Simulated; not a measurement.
Co

Input file:

```
crystal:
  lattice:
    - [2.4719999032, 0.0, 0.0]
    - [-1.2359999516, 2.1408147143, 0.0]
    - [0.0, 0.0, 4.02114408]
  atoms:
    - { symbol: Co, position: [0.664846, 0.312703, 0.742733], spin: 2.0 }
    - { symbol: Co, position: [0.343336, 0.652887, 0.240112], spin: 2.0 }
hamiltonian:
  xc: pbe
  pseudopotentials: { kind: paw }
magnetization:
  spin_polarized: true
kpoints:
  mp_grid: { grid: [12, 12, 7] }
scf:
  occupations: { method: fermi_dirac, width: 0.05 }
output:
  forces: true
  stress: true
  eigenvalues: true
  write_density: true
  write_potential: true
  elf: true
  volumetric_format: npy
```

Launched as:

```sh
dft run input.yaml --threads 1 --pin off --max-ram 2560MiB --backend cpu --events-out ev --progress --plain --runs-dir out
```

Below, planes, directions and counts refer to the conventional cell (a = 4.28 Å, b = 2.47 Å, c = 4.02 Å, α = 90.00°, β = 90.00°, γ = 90.00°).

Space group C2/m (the run itself found P-1); a structure from a database of computed crystals, not necessarily the ambient phase; changed on purpose from its base cell (atoms moved at random by about 0.05 A); computed pressure about 5 GPa in this cell; spin-polarised.

Computed with Kohn-Sham DFT of a periodic cell, PBE, built-in PAW.

Core electrons are frozen (PAW), and the valence fields are smoothed inside the atomic spheres.

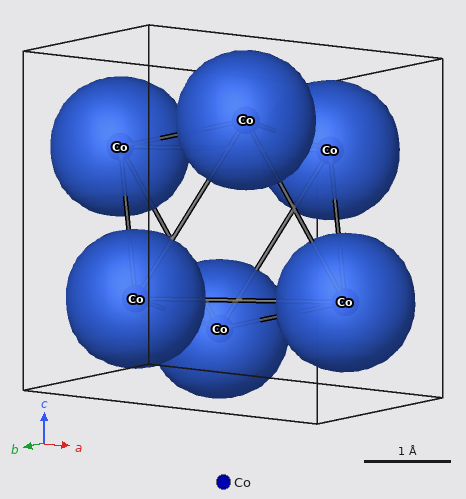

Figure 1. Isosurface of the spin density at +0.1 e/Å³ (blue), seen at an oblique angle. Sticks mark near contacts.

Question: Describe the spin distribution.

Answer: The largest spin moments sit on Co: +1.7 μB (×4) in one cell of 4 atoms: parallel main moments (a ferromagnetic arrangement) in this solution. The cell of the calculation (2 atoms) carries 3.2 μB of net spin moment.

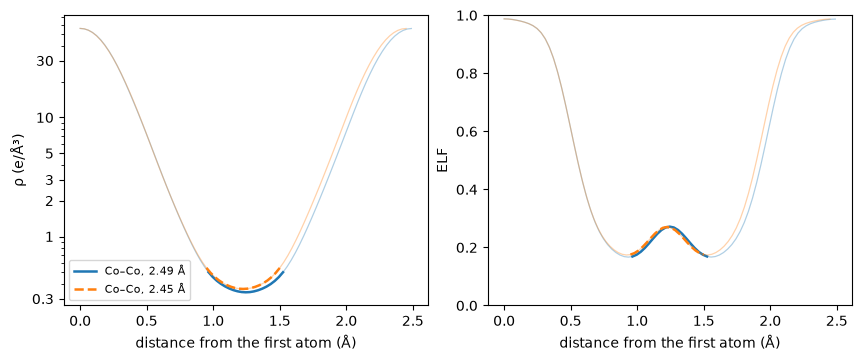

Figure 2. Valence charge density (pseudo) and electron localisation function along straight lines between neighbouring atoms. Thin, pale parts lie inside the atomic spheres.

Question: What can be read from the curves?

Answer: Co–Co (2.49 Å): ρ at the midpoint is about 0.34 e/Å³; the ELF is about 0.25 at the midpoint: no localised pair shows between them.
Co–Co (2.45 Å): ρ is about 0.36 e/Å³ halfway; the ELF is about 0.25 at the midpoint: no localised pair shows between them.

Question: Metal or insulator at this level of theory?

Answer: It is gapless in this calculation (a metal or semimetal).

A run of the PBE single point behind this (2 atoms in its input) took 37 s of wall time on one thread of Intel Xeon at 2.3 GHz, with a peak memory of 0.66 GiB. The host was shared, so the time is rough. The program was a development build.
